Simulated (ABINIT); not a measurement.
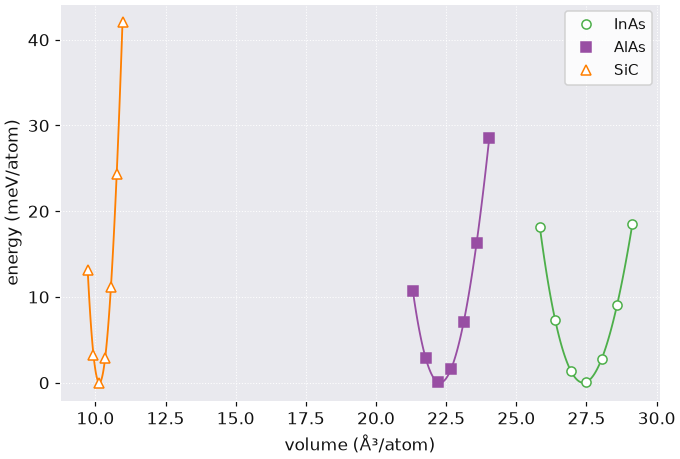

The figure shows the energy against volume, with one curve for each compound, for AlAs, InAs and SiC (all in space group F-43m (No. 216)).

Computed with ABINIT 10.8.3: plane-wave DFT, no spin polarisation; energies at scaled volumes of the given cell, shape and fractions fixed, counted from the fit's minimum, third-order Birch-Murnaghan fit. Level: LDA-PZ.

| setting | value |
| --- | --- |
| occupations | Fermi–Dirac |
| smearing width | 0.05 eV |
| potentials | JTH PAW LDA v2.0 |

Settings that differ: InAs: wave cutoff 463 eV, k mesh 8×8×8; AlAs: wave cutoff 544 eV, k mesh 8×8×8; SiC: wave cutoff 544 eV, k mesh 10×10×10.

Order the curves by fitted equilibrium volume, smallest first.

Answer. SiC 10.143, AlAs 22.280, InAs 27.388 Å³/atom.

Order the curves by fitted bulk modulus, smallest first.

Answer. InAs 59.6, AlAs 75.6, SiC 229.1 GPa.

Note: pressures at fixed basis lie under the slope of the energies; the cutoff is too low for a sound stress, which is left out (InAs).

Time and hardware: 3 timed runs behind this (LDA-PZ equation of state; inputs of 2 atoms) took 16 s to 2 min of wall time each, on one thread of various AMD EPYC, Arm Neoverse and Intel Xeon processors. Launch command: `abinit run.abi > log 2>&1`. The hosts were shared with other jobs, which can slow a run.
